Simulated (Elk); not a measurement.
Run report: Co, optical-spectrum calculation (part 2 of 2)

The same run, continued: Co (Fm-3m, 1 atom in the cell); DFT, PBE, all-electron APW+lo, Dirac cores, scalar-relativistic bands with second-variational spin-orbit coupling (Elk 11.2.3 (patched build)); R·Gmax 8, 16×16×16 k-mesh. The structure derives from a Materials Project entry. It belongs to a series of runs on one base structure; here: absorption at the Co L2,3 edge.

Geometry of the input (Å; fractional positions):
```
0.0000  1.7567  1.7567
1.7567  0.0000  1.7567
1.7567  1.7567  0.0000
Co 0.0000  0.0000  0.0000
```

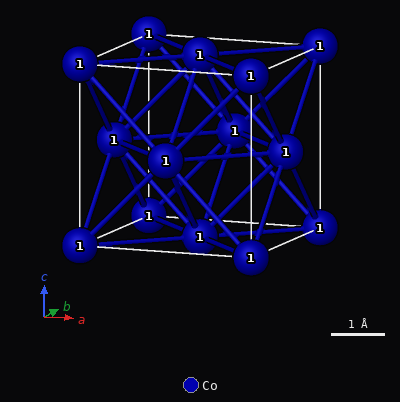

*The structure (ball-and-stick view of the cell 4 times as large as that of the calculation, set on its symmetry axes, seen slightly off an axis; atoms are numbered from 1 in the order of the input).*

Standard output, continued
```
Info(genpmat): 430 of 554 k-points
Info(genpmat): 431 of 554 k-points
Info(genpmat): 432 of 554 k-points
Info(genpmat): 433 of 554 k-points
Info(genpmat): 434 of 554 k-points
Info(genpmat): 435 of 554 k-points
Info(genpmat): 436 of 554 k-points
Info(genpmat): 437 of 554 k-points
Info(genpmat): 438 of 554 k-points
Info(genpmat): 439 of 554 k-points
Info(genpmat): 440 of 554 k-points
Info(genpmat): 441 of 554 k-points
Info(genpmat): 442 of 554 k-points
Info(genpmat): 443 of 554 k-points
Info(genpmat): 444 of 554 k-points
Info(genpmat): 445 of 554 k-points
Info(genpmat): 446 of 554 k-points
Info(genpmat): 447 of 554 k-points
Info(genpmat): 448 of 554 k-points
Info(genpmat): 449 of 554 k-points
Info(genpmat): 450 of 554 k-points
Info(genpmat): 451 of 554 k-points
Info(genpmat): 452 of 554 k-points
Info(genpmat): 453 of 554 k-points
Info(genpmat): 454 of 554 k-points
Info(genpmat): 455 of 554 k-points
Info(genpmat): 456 of 554 k-points
Info(genpmat): 457 of 554 k-points
Info(genpmat): 458 of 554 k-points
Info(genpmat): 459 of 554 k-points
Info(genpmat): 460 of 554 k-points
Info(genpmat): 461 of 554 k-points
Info(genpmat): 462 of 554 k-points
Info(genpmat): 463 of 554 k-points
Info(genpmat): 464 of 554 k-points
Info(genpmat): 465 of 554 k-points
Info(genpmat): 466 of 554 k-points
Info(genpmat): 467 of 554 k-points
Info(genpmat): 468 of 554 k-points
Info(genpmat): 469 of 554 k-points
Info(genpmat): 470 of 554 k-points
Info(genpmat): 471 of 554 k-points
Info(genpmat): 472 of 554 k-points
Info(genpmat): 473 of 554 k-points
Info(genpmat): 474 of 554 k-points
Info(genpmat): 475 of 554 k-points
Info(genpmat): 476 of 554 k-points
Info(genpmat): 477 of 554 k-points
Info(genpmat): 478 of 554 k-points
Info(genpmat): 479 of 554 k-points
Info(genpmat): 480 of 554 k-points
Info(genpmat): 481 of 554 k-points
Info(genpmat): 482 of 554 k-points
Info(genpmat): 483 of 554 k-points
Info(genpmat): 484 of 554 k-points
Info(genpmat): 485 of 554 k-points
Info(genpmat): 486 of 554 k-points
Info(genpmat): 487 of 554 k-points
Info(genpmat): 488 of 554 k-points
Info(genpmat): 489 of 554 k-points
Info(genpmat): 490 of 554 k-points
Info(genpmat): 491 of 554 k-points
Info(genpmat): 492 of 554 k-points
Info(genpmat): 493 of 554 k-points
Info(genpmat): 494 of 554 k-points
Info(genpmat): 495 of 554 k-points
Info(genpmat): 496 of 554 k-points
Info(genpmat): 497 of 554 k-points
Info(genpmat): 498 of 554 k-points
Info(genpmat): 499 of 554 k-points
Info(genpmat): 500 of 554 k-points
Info(genpmat): 501 of 554 k-points
Info(genpmat): 502 of 554 k-points
Info(genpmat): 503 of 554 k-points
Info(genpmat): 504 of 554 k-points
Info(genpmat): 505 of 554 k-points
Info(genpmat): 506 of 554 k-points
Info(genpmat): 507 of 554 k-points
Info(genpmat): 508 of 554 k-points
Info(genpmat): 509 of 554 k-points
Info(genpmat): 510 of 554 k-points
Info(genpmat): 511 of 554 k-points
Info(genpmat): 512 of 554 k-points
Info(genpmat): 513 of 554 k-points
Info(genpmat): 514 of 554 k-points
Info(genpmat): 515 of 554 k-points
Info(genpmat): 516 of 554 k-points
Info(genpmat): 517 of 554 k-points
Info(genpmat): 518 of 554 k-points
Info(genpmat): 519 of 554 k-points
Info(genpmat): 520 of 554 k-points
Info(genpmat): 521 of 554 k-points
Info(genpmat): 522 of 554 k-points
Info(genpmat): 523 of 554 k-points
Info(genpmat): 524 of 554 k-points
Info(genpmat): 525 of 554 k-points
Info(genpmat): 526 of 554 k-points
Info(genpmat): 527 of 554 k-points
Info(genpmat): 528 of 554 k-points
Info(genpmat): 529 of 554 k-points
Info(genpmat): 530 of 554 k-points
Info(genpmat): 531 of 554 k-points
Info(genpmat): 532 of 554 k-points
Info(genpmat): 533 of 554 k-points
Info(genpmat): 534 of 554 k-points
Info(genpmat): 535 of 554 k-points
Info(genpmat): 536 of 554 k-points
Info(genpmat): 537 of 554 k-points
Info(genpmat): 538 of 554 k-points
Info(genpmat): 539 of 554 k-points
Info(genpmat): 540 of 554 k-points
Info(genpmat): 541 of 554 k-points
Info(genpmat): 542 of 554 k-points
Info(genpmat): 543 of 554 k-points
Info(genpmat): 544 of 554 k-points
Info(genpmat): 545 of 554 k-points
Info(genpmat): 546 of 554 k-points
Info(genpmat): 547 of 554 k-points
Info(genpmat): 548 of 554 k-points
Info(genpmat): 549 of 554 k-points
Info(genpmat): 550 of 554 k-points
Info(genpmat): 551 of 554 k-points
Info(genpmat): 552 of 554 k-points
Info(genpmat): 553 of 554 k-points
Info(genpmat): 554 of 554 k-points

Info(writepmat):
 momentum matrix elements written to file PMAT.OUT

┌────────────────────┐
│ Current task : 121 │
└────────────────────┘

Warning(chksvso): spin-orbit splittings by the second variation are low, by 9 per cent in xenon's
 p shell and 22 in radon's: local-orbitals by j (lorbdm 7 and 8, zora) mend levels alone

Info(dielectric):
 dielectric tensor written to EPSILON_ij.OUT
 optical conductivity written to SIGMA_ij.OUT
 for components
  i = 1, j = 1
  i = 2, j = 2
  i = 3, j = 3

┌──────────────────┐
│ Elk code stopped │
└──────────────────┘
```

INFO.OUT (set-up, first and last loops)
```
┌─────────────────────────┐
│ Elk code version 11.2.3 │
└─────────────────────────┘

All units are atomic (Hartree, Bohr, etc.)

┌─────────────────────────────────────────────────┐
│ Ground-state run starting from atomic densities │
└─────────────────────────────────────────────────┘

Lattice vectors :
   0.000000000       3.319601069       3.319601069
   3.319601069       0.000000000       3.319601069
   3.319601069       3.319601069       0.000000000

Reciprocal lattice vectors :
 -0.9463765640      0.9463765640      0.9463765640
  0.9463765640     -0.9463765640      0.9463765640
  0.9463765640      0.9463765640     -0.9463765640

Unit cell volume      :    73.16235612
Brillouin zone volume :    3.390407671

Muffin-tin inner radius fraction :   0.1000000000E-01

Nuclei treated as point charges

Species : 1 (Co)
 parameters loaded from : Co.in
 name : cobalt
 nuclear charge    :   -27.00000000
 electronic charge :    27.00000000
 atomic mass :    107428.6517
 muffin-tin radius :    2.160000000
 number of radial points in muffin-tin :    997
 inner part over the whole radius :   0.9766080592E-02
 number on inner part of muffin-tin    :    713
 approximate nuclear radius :   0.7243775530E-04
 number of mesh points to nuclear radius :    365
 atomic positions (lattice), magnetic fields (Cartesian) :
  1 :   0.00000000  0.00000000  0.00000000    0.00000000  0.00000000 -0.50000000

Total number of atoms per unit cell :    1
Total muffin-tin volume :    42.21335429
 ratio of muffin-tin to unit cell volume :   0.5769818870

Spin treatment :
 spin-polarised
 spin-orbit coupling
 global magnetic field (Cartesian) :    0.000000000       0.000000000       0.000000000
 collinear magnetisation in z-direction

Number of Bravais lattice symmetries :   48
Number of crystal symmetries         :    8
Crystal has inversion symmetry
Real symmetric eigensolver will be used

k-point grid :     16    16    16
k-point offset :    0.000000000       0.000000000       0.000000000
k-point set is reduced with full crystal symmetry group
Total number of k-points :      554

Muffin-tin radius times maximum |G+k| :    8.000000000
 using average radius
Maximum |G+k| for APW functions       :    3.703703704
Maximum (1/2)|G+k|²                   :    6.858710562
Maximum |G| for potential and density :    16.00000000
Constant for pseudocharge density :    9
 order of it for each species :   16
 order of it for pair densities of each species (exact exchange by exxq0 0: 17) :   13
Radial integration step length :    4

G-vector grid sizes :     24    24    24
Number of G-vectors :     5029

Maximum angular momentum used for
 APW functions            :   10
 outer part of muffin-tin :    7
 inner part of muffin-tin :    3

Total nuclear charge    :   -27.00000000
Total core charge       :    6.000000000
Total valence charge    :    21.00000000
Total excess charge     :    0.000000000
Total electronic charge :    27.00000000

Effective Wigner radius, rₛ :   0.8648585898

Number of empty states         :     14
Total number of valence states :     50
Total number of core states    :      6

Third-order local-orbitals added for an l without core states : T
Total number of local-orbitals :     28

Exchange-correlation functional :     20     0     0
 Perdew-Burke-Ernzerhof, Phys. Rev. Lett. 77, 3865 (1996)
 gradient requirement :    1
 generalised gradient approximation (GGA)

Smearing type :    3
 Fermi-Dirac
Smearing width :   0.1000000000E-01
Effective electronic temperature (K) :    3157.750248

Mixing type :    3
 Broyden mixing, J. Phys. A: Math. Gen. 17, L317 (1984)

Kohn-Sham potential initialised from atomic data

┌──────────────────────────────┐
│ Self-consistent loop started │
└──────────────────────────────┘

┌─────────────────┐
│ Loop number : 1 │
└─────────────────┘

Energies :
 Fermi                       :     0.25619777796569
 sum of occupied eigenvalues :     -805.03495224977
 electron kinetic            :      1411.1927222918
 core electron kinetic       :      887.91691452403
 Coulomb                     :     -2745.2787956218
 Coulomb potential           :     -2138.9856524296
 nuclear-nuclear             :     -251.71431613388
 electron-nuclear            :     -2857.7027264503
 Hartree                     :      364.13824696236
 Madelung                    :     -1675.7859694070
 xc potential                :     -77.123785859093
 xc effective B-field        :    -0.86849446103549E-01
 external B-field            :      0.0000000000000
 exchange                    :     -58.267688715680
 correlation                 :     -1.2761622060966
 electron entropic           :    -0.92917471142373E-02
 total energy                :     -1393.6392159989
 (external B-field energy excluded from total)

Charges :
 core                        :    6.000000000
 valence                     :    21.00000000
 interstitial                :    1.404937869
 muffin-tins (core leakage)
  species : 1 (Co)
   atom 1                    :    25.59506213     (  0.1656803025E-02)
 total in muffin-tins        :    25.59506213
 total calculated charge     :    26.99825136
 total charge                :    27.00000000
 error                       :   0.1748639228E-02

Moments :
 interstitial                :  -0.6164378458E-01
 muffin-tins
  species : 1 (Co)
   atom 1                    :    1.983857942
 total in muffin-tins        :    1.983857942
 total moment                :    1.922214157

┌─────────────────┐
│ Loop number : 2 │
└─────────────────┘

Energies :
 Fermi                       :     0.25657233061990
 sum of occupied eigenvalues :     -805.03394037000
 electron kinetic            :      1409.4607054374
 core electron kinetic       :      887.46907415422
 Coulomb                     :     -2745.3446804207
 Coulomb potential           :     -2138.9530280845
 nuclear-nuclear             :     -251.71431613388
 electron-nuclear            :     -2857.8674515297
 Hartree                     :      364.23708724289
 Madelung                    :     -1675.8681663784
 xc potential                :     -75.470592200843
 xc effective B-field        :    -0.86646739406423E-01
 external B-field            :      0.0000000000000
 exchange                    :     -58.273763051343
 correlation                 :     -1.2761615177353
 electron entropic           :    -0.93077127453896E-02
 total energy                :     -1395.4432072651
 (external B-field energy excluded from total)

Charges :
 core                        :    6.000000000
 valence                     :    21.00000000
 interstitial                :    1.402165463
 muffin-tins (core leakage)
  species : 1 (Co)
   atom 1                    :    25.59783454     (  0.1654923771E-02)
 total in muffin-tins        :    25.59783454
 total calculated charge     :    26.99825339
 total charge                :    27.00000000
 error                       :   0.1746605792E-02

Moments :
 interstitial                :  -0.6176255814E-01
 muffin-tins
  species : 1 (Co)
   atom 1                    :    1.981362461
 total in muffin-tins        :    1.981362461
 total moment                :    1.919599903

RMS change in Kohn-Sham potential (target) :    3.726697279     (  0.1000000000E-05)
Absolute change in total energy (target)   :    1.803991266     (  0.1000000000E-04)

[... loops left out ...]

┌──────────────────┐
│ Loop number : 46 │
└──────────────────┘

Energies :
 Fermi                       :     0.34928531330778
 sum of occupied eigenvalues :     -802.34524696322
 electron kinetic            :      1413.1092220528
 core electron kinetic       :      888.00088495143
 Coulomb                     :     -2746.8610605043
 Coulomb potential           :     -2137.9408140620
 nuclear-nuclear             :     -251.71431613388
 electron-nuclear            :     -2861.9307354804
 Hartree                     :      366.78399111006
 Madelung                    :     -1677.8906534733
 xc potential                :     -77.463076730671
 xc effective B-field        :    -0.50580153471368E-01
 external B-field            :      0.0000000000000
 exchange                    :     -58.412799888796
 correlation                 :     -1.2770649093401
 electron entropic           :    -0.12627172694900E-01
 total energy                :     -1393.4543304223
 (external B-field energy excluded from total)

Charges :
 core                        :    6.000000000
 valence                     :    21.00000000
 interstitial                :    1.312198221
 muffin-tins (core leakage)
  species : 1 (Co)
   atom 1                    :    25.68780178     (  0.1604082667E-02)
 total in muffin-tins        :    25.68780178
 total calculated charge     :    26.99832246
 total charge                :    27.00000000
 error                       :   0.1677537231E-02

Moments :
 interstitial                :  -0.5250444267E-01
 muffin-tins
  species : 1 (Co)
   atom 1                    :    1.517181724
 total in muffin-tins        :    1.517181724
 total moment                :    1.464677282

RMS change in Kohn-Sham potential (target) :   0.5724695108E-06 (  0.1000000000E-05)
Absolute change in total energy (target)   :   0.4913673365E-05 (  0.1000000000E-04)

Info : total energy with the field's less that of the state before :  -0.2570168998E-02

Convergence targets achieved

┌──────────────────┐
│ Loop number : 47 │
└──────────────────┘

Energies :
 Fermi                       :     0.34928521717559
 sum of occupied eigenvalues :     -802.34524718621
 electron kinetic            :      1413.1092182550
 core electron kinetic       :      888.00088506205
 Coulomb                     :     -2746.8610554116
 Coulomb potential           :     -2137.9408146639
 nuclear-nuclear             :     -251.71431613388
 electron-nuclear            :     -2861.9307249343
 Hartree                     :      366.78398565654
 Madelung                    :     -1677.8906480797
 xc potential                :     -77.463071275017
 xc effective B-field        :    -0.50579197313769E-01
 external B-field            :      0.0000000000000
 exchange                    :     -58.412798987383
 correlation                 :     -1.2770649581012
 electron entropic           :    -0.12627276922378E-01
 total energy                :     -1393.4543283791
 (external B-field energy excluded from total)

Charges :
 core                        :    6.000000000
 valence                     :    21.00000000
 interstitial                :    1.312198375
 muffin-tins (core leakage)
  species : 1 (Co)
   atom 1                    :    25.68780163     (  0.1604082483E-02)
 total in muffin-tins        :    25.68780163
 total calculated charge     :    26.99832246
 total charge                :    27.00000000
 error                       :   0.1677537240E-02

Moments :
 interstitial                :  -0.5250023670E-01
 muffin-tins
  species : 1 (Co)
   atom 1                    :    1.517170118
 total in muffin-tins        :    1.517170118
 total moment                :    1.464669881

┌──────────────────────────────┐
│ Self-consistent loop stopped │
└──────────────────────────────┘

Warning : the lowest level lies among the core levels :   -28.03175411      -3.144089872

Warning : core states of species 1 leak from the muffin-tin :   0.1604082483E-02

Warning : degenerate sets left as the solver has them : 554

Wrote STATE.OUT
```

File EVALCORE.OUT
```
Species :    1 (Co), atom :    1
 n =  1, l =  0, k =  1 :   -278.3853860
 n =  2, l =  0, k =  1 :   -32.41285736
 n =  3, l =  0, k =  1 :   -3.144089872
```

Key numbers

```json
{"quantity": "outcome", "value": "converged"}
{"quantity": "space group (tolerance 0.01 Å)", "value": "Fm-3m (225)"}
{"quantity": "total energy", "value": "−1393.454328 hartree"}
{"quantity": "Fermi energy", "value": "0.349285 hartree"}
{"quantity": "wall time", "value": "16 min"}
{"quantity": "peak memory", "value": "0.16 GiB"}
```

Notes

The electronic state found may not be the lowest one. The program warns: spin-orbit splittings by the second variation are low, by 9 per cent in xenon's p shell and 22 in radon's: local-orbitals by j (lorbdm 7 and 8, zora) mend levels alone; the lowest level lies among the core levels :   -28.03175411      -3.144089872 is it the species file's wish, or a core state in the basis a second time?; core states of species 1 leak from the muffin-tin; degenerate sets left as the solver has them.
